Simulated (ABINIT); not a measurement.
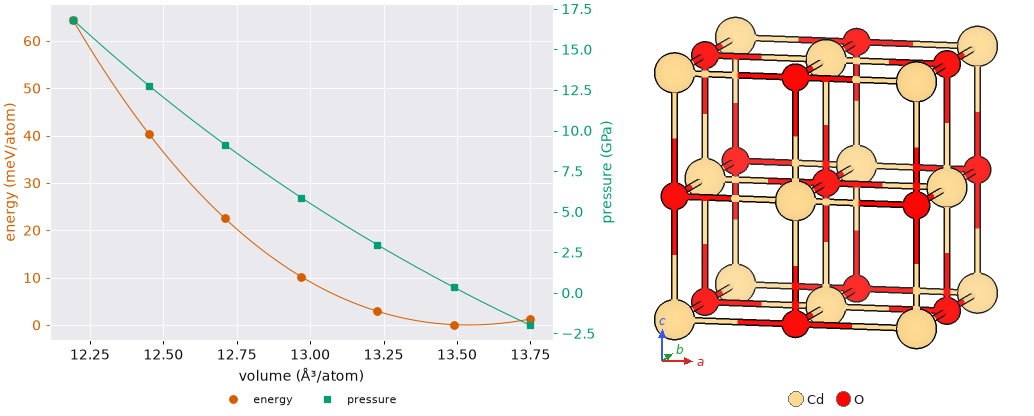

Plotted: energy and pressure against volume for CdO, space group Fm-3m (No. 225). The conventional cell is drawn beside the plot.

Cell as given: a = 3.323 Å, b = 3.323 Å, c = 3.323 Å, α = 60.00°, β = 60.00°, γ = 60.00°; 2 atoms.

Computed with ABINIT 10.8.3: plane-wave DFT, no spin polarisation; energies at scaled volumes of the given cell, shape and fractions fixed, counted from the fit's minimum, third-order Birch-Murnaghan fit. Level: PBE.

k mesh 8×8×8; occupations Fermi–Dirac; smearing width 0.05 eV; potentials PseudoDojo NC SR PBE v0.4 stringent; wave cutoff 1633 eV.

### What equilibrium volume and bulk modulus follow from the curve?

A third-order Birch–Murnaghan fit gives V0 = 13.54 Å³/atom, B0 = 126 GPa and B′ = 4.8.

### How does the pressure vary with volume?

It falls from 16.84 GPa at volume 12.19 Å³/atom to −1.98 GPa at 13.75 Å³/atom, and changes sign near 13.53 Å³/atom.

Caveats: pressures at fixed basis lie under the slope of the energies.

The PBE equation of state behind this (2 atoms in its input) took 6.8 min of wall time on one thread of Arm Neoverse V1. The command was `abinit run.abi > log 2>&1`. The host was shared, so the time is rough.
